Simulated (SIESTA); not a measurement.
## A series of single points on CdSe

System: CdSe (P6₃mc, 4 atoms in the cell).
Method: Kohn-Sham DFT of a periodic cell, LDA, PseudoDojo 0.4 standard, converted to PSML, no spin polarisation (SIESTA 5.4.2).

The 7 runs differ only in the geometry, by an even scaling of the cell at fixed fractional positions. The structure derives from an entry of the Crystallography Open Database.

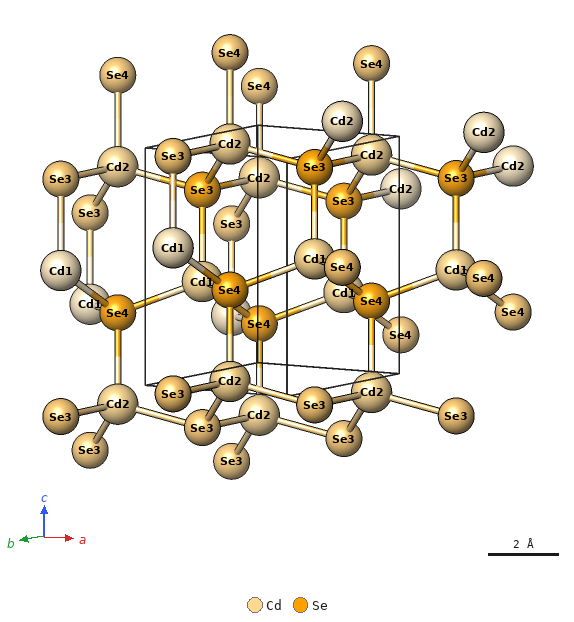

Figure 1. The structure of run 4 (ball-and-stick view of the cell of the calculation, repeated 2 × 2 × 1, seen at an oblique angle; neighbours outside the cell are drawn fainter; atoms are numbered from 1 in the order of the input). An atom can appear more than once, as a periodic image.

**Input of run 4**
```
SystemName                      Cadmoselite
SystemLabel                     CdSe
NumberOfSpecies                 2
NumberOfAtoms                   4
%block ChemicalSpeciesLabel
  1  48 Cd
  2  34 Se
%endblock ChemicalSpeciesLabel

LatticeConstant                 1.0 Ang
%block LatticeVectors
     4.3000000000     0.0000000000     0.0000000000
    -2.1500000000     3.7239092363     0.0000000000
     0.0000000000     0.0000000000     7.0200000000
%endblock LatticeVectors
AtomicCoordinatesFormat         Fractional
%block AtomicCoordinatesAndAtomicSpecies
     0.6666666667     0.3333333333     0.5000000000  1  Cd
     0.3333333333     0.6666666667     0.0000000000  1  Cd
     0.6666666667     0.3333333333     0.8850000000  2  Se
     0.3333333333     0.6666666667     0.3850000000  2  Se
%endblock AtomicCoordinatesAndAtomicSpecies

%block kgrid.MonkhorstPack
    7   0   0  0.0
    0   7   0  0.0
    0   0   4  0.0
%endblock kgrid.MonkhorstPack
XC.Functional                   LDA
XC.Authors                      PW92
PAO.BasisSize                   DZP
PAO.EnergyShift                 0.003 Ry
Mesh.Cutoff                     800 Ry
OccupationFunction              FD
ElectronicTemperature           0.05 eV
MaxSCFIterations                120
SCF.MustConverge                false
SCF.Mixer.Method                Pulay
SCF.Mixer.Weight                0.25
SCF.Mixer.History               8
SCF.DM.Tolerance                5.0e-05
SCF.H.Tolerance                 1.0e-03 eV
WriteForces                     true
Charge.Mulliken                 end
BandLinesScale                  ReciprocalLatticeVectors
%block BandLines
    1    0.000000   0.000000   0.000000  \Gamma
   11    0.500000   0.000000   0.000000  M
    7    0.333333   0.333333   0.000000  K
   13    0.000000   0.000000   0.000000  \Gamma
    6    0.000000   0.000000   0.500000  A
   11    0.500000   0.000000   0.500000  L
    7    0.333333   0.333333   0.500000  H
   13    0.000000   0.000000   0.500000  A
    1    0.500000   0.000000   0.500000  L
    6    0.500000   0.000000   0.000000  M
    1    0.333333   0.333333   0.000000  K
    6    0.333333   0.333333   0.500000  H
%endblock BandLines
%block PAO.Basis
  Cd 5
  n=4 0 2
    2.630 0.000
  n=5 0 2
    7.445 0.000
  n=4 1 2
    2.973 0.000
  n=5 1 1
    7.445
  n=4 2 2
    4.594 0.000
  Se 4
  n=4 0 2
    5.129 0.000
  n=4 1 2
    6.695 0.000
  n=3 2 2
    2.657 0.000
  n=4 2 1
    6.695
%endblock PAO.Basis
```

Command:
```bash
siesta CdSe.fdf > CdSe.out 2>&1
```

Run 3 has the same physical settings and fractional positions; its lattice vectors (Å) are:
```
   4.271140    0.000000    0.000000
  -2.135570    3.698916    0.000000
   0.000000    0.000000    6.972884
```

**Results, with one run withheld**

| run | volume per atom (Å³) | free energy per atom, from the lowest run given (meV) | pressure (GPa) | gap on the mesh (eV) |
| --- | --- | --- | --- | --- |
| 1 | 26.416 | 5.15 | 2.19 | 0.85 |
| 2 | 26.978 | 0.00 | 0.78 | 0.79 |
| 3 | 27.540 | ? | ? | ? |
| 4 | 28.102 | 3.07 | −1.55 | 0.66 |
| 5 | 28.665 | 10.27 | −2.53 | 0.60 |
| 6 | 29.227 | 20.71 | −3.40 | 0.54 |
| 7 | 29.789 | 34.00 | −4.15 | 0.49 |

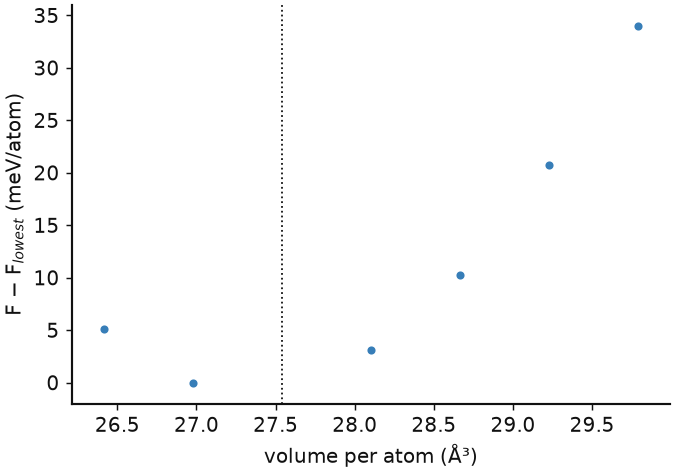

Figure 2. Free energy per atom of the runs given; the dotted line marks run 3.

Estimate the energy of run 3 from the others.

A cubic polynomial in V^(−2/3) (the Birch–Murnaghan form), fitted to the 6 runs given, misses them by at most 0.01 meV per atom. With x = V^(−2/3) − 0.10805 Å⁻², it reads F = 3.5938 − 4037.4 x + 9.1419e+05 x² + 3.5589e+06 x³ (meV per atom). At run 3 it gives −0.52 meV per atom, and the run itself gives −0.52. The slope of the fit gives a pressure −dF/dV of −0.46 GPa there, and the run prints −0.46 GPa. The fit has its minimum at 27.324 Å³ per atom, where V d²F/dV² gives 59.4 GPa. Cell shape and fractional positions are held, so this is the stiffness under even scaling; the relaxed bulk modulus wasn't computed. The gap on the mesh goes, without turning, from 0.85 eV in run 1 to 0.49 eV in run 7; run 3 has 0.72 eV. These are gaps of this functional on this mesh, which can miss the band edges; they aren't the measured gap.

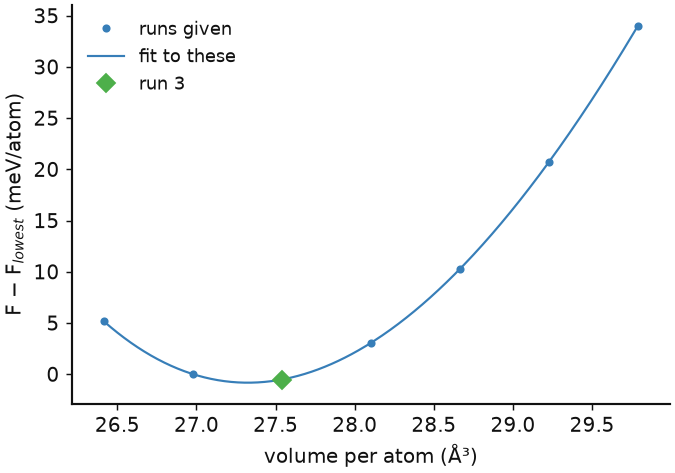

Figure 3. The fit and the withheld run.

**Some lines of the output (run 3)**
```
[...]
outcell: Cell volume (Ang**3)        :    110.1617
stepf: Fermi-Dirac step function
siesta: Etot    =    -16131.714196
siesta: FreeEng =    -16131.714196
        iscf     Eharris(eV)        E_KS(eV)     FreeEng(eV)     dDmax    Ef(eV) dHmax(eV)
siesta: E_KS(eV) =           -16134.6453
siesta: E_KS - E_eggbox =    -16134.6453
siesta: Etot    =    -16134.645307
siesta: FreeEng =    -16134.645318
siesta:         Fermi =      -4.575483
siesta: Cell volume =        110.161726 Ang**3
    Orbital volume contribution        =           3.111401 eV
```

Notes: Points of doubt noted for this run: mulliken charges of long orbitals. With a small basis of atomic orbitals these values can differ much from converged plane-wave results.

Wall times with 4 atoms in the input: LDA single point (6 runs), 55 to 73 s each; LDA band structure, 74 s. They ran on one thread of Intel Xeon Platinum 8375C (Ice Lake). The times give a sense of scale, and aren't a controlled comparison. The hosts were shared with other jobs.
